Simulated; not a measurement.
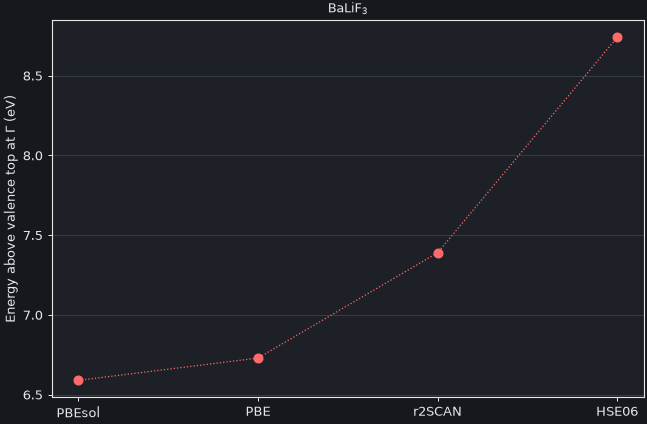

Lowest conduction level at Γ, counted from the valence-band top at Γ, by several methods on one cell of cubic perovskite-type BaLiF3, space group Pm-3m, 5 atoms in the cell; cubic a = 3.989 Å. All runs are without spin-orbit coupling and carry no moments.

| method | program | Γ (eV) |
| --- | --- | --- |
| PBEsol | unnamed code | 6.59 |
| PBE | unnamed code | 6.73 |
| r2SCAN | unnamed code | 7.39 |
| HSE06 | unnamed code | 8.74 |

Question: Estimate the PBE0 values. It was run as: PBE0, built-in PAW, 6×6×6 k mesh, 420 eV cutoff, Fermi-Dirac smearing of 0.05 eV.

Answer: PBE0 keeps the long-range exact exchange that HSE06 screens off, so it lies above HSE06, here by 0.77 eV at Γ. PBE0 gives 9.51 eV at Γ, which is +2.78 eV from PBE at Γ.

Question: How do the methods rank at Γ?

Answer: From low to high: PBEsol 6.59, PBE 6.73, r2SCAN 7.39, HSE06 8.74, PBE0 9.51 eV.

Settings. PBEsol: built-in PAW, 7×7×7 k mesh, 420 eV cutoff, Fermi-Dirac smearing of 0.05 eV. PBE: built-in PAW, 7×7×7 k mesh, 420 eV cutoff, Fermi-Dirac smearing of 0.05 eV. r2SCAN: built-in PAW, 7×7×7 k mesh, 500 eV cutoff, Fermi-Dirac smearing of 0.05 eV. HSE06: built-in PAW, 6×6×6 k mesh, 420 eV cutoff, Fermi-Dirac smearing of 0.05 eV.

These are five of the 8 methods that were run on this cell. The cell comes from a database of computed structures, and whether it is the stable form of this composition wasn't checked. PBEsol, r2SCAN, HSE06 and PBE0: the PAW data sets were made with another functional. LDA, GGA and most meta-GGA functionals understate gaps.

Timing: 5 timed runs behind this (inputs of 5 atoms) took 8.3 to 79 s of wall time each (median 18 s), on 2 threads of AMD EPYC 7R13 (Zen 3) or Intel Xeon at 2.5 GHz (Skylake/Cascade Lake), plus one NVIDIA H100 GPU for 2 of the runs. Among them: PBE band structure, 8.3 s on 2 threads; PBE0 band structure, 79 s on one NVIDIA H100 GPU, with 2 threads. This isn't a like-for-like benchmark. The hosts were shared with other jobs. The program was a development build.
